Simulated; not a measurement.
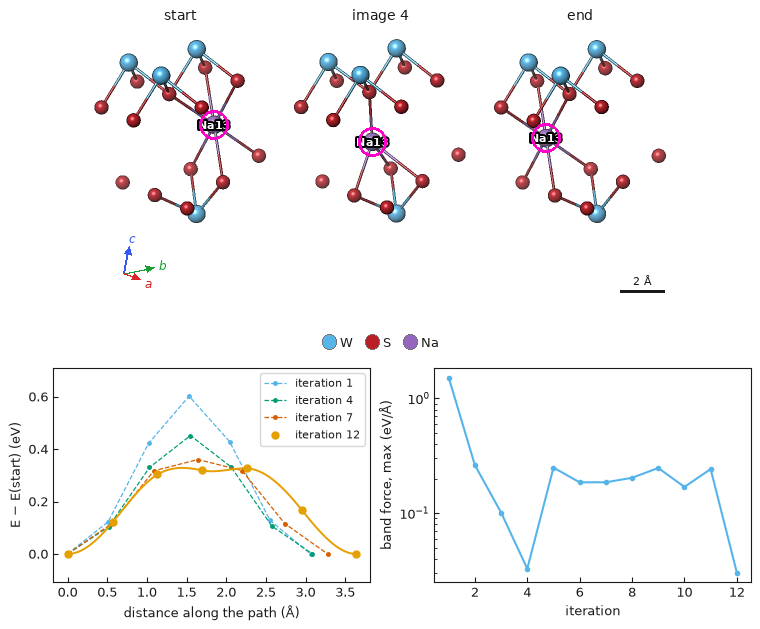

A nudged-elastic-band calculation for a defect cell of composition NaW₄S₈ (cell charge +1) (13 atoms in the cell). Images are numbered from 0 (start) to 6 (end). The plot follows the band through its iterations. The picture is a ball-and-stick view of the atoms within 4.6 Å of the middle of the path, seen slightly off an axis. The moving atom is ringed, with any periodic copies. Bonds to atoms that aren't drawn are left out.

Method: DFT PBE, scalar-relativistic, plane waves, PAW. Settings: plane-wave cutoff 420 eV; k-point mesh 3 × 3 × 3; Gaussian smearing 0.02 eV; 5 movable images; climbing image.

How did the profile develop, and is the result final?

Answer. The run is converged, with reservations. The band converged in 12 iterations. The largest component of the band force went from 1.5 to 0.03 eV/Å. The climbing image converged on the top of the path. Its curvatures weren't checked. The first iteration put the highest image at 0.60 eV. The two ends have the same energy, and the highest point, image 4, lies 0.33 eV above the start.

Limits of the set-up: the periodic images lie only 6.4 Å apart, so the values are limited by the cell's size; the cell is charged, on a uniform background, and energies carry no finite-size correction.

The run took 14 min on 4 threads of Intel(R) Xeon(R) Processor @ 2.50GHz (Skylake/Cascade Lake), on a shared host, peak memory 1.8 GiB.
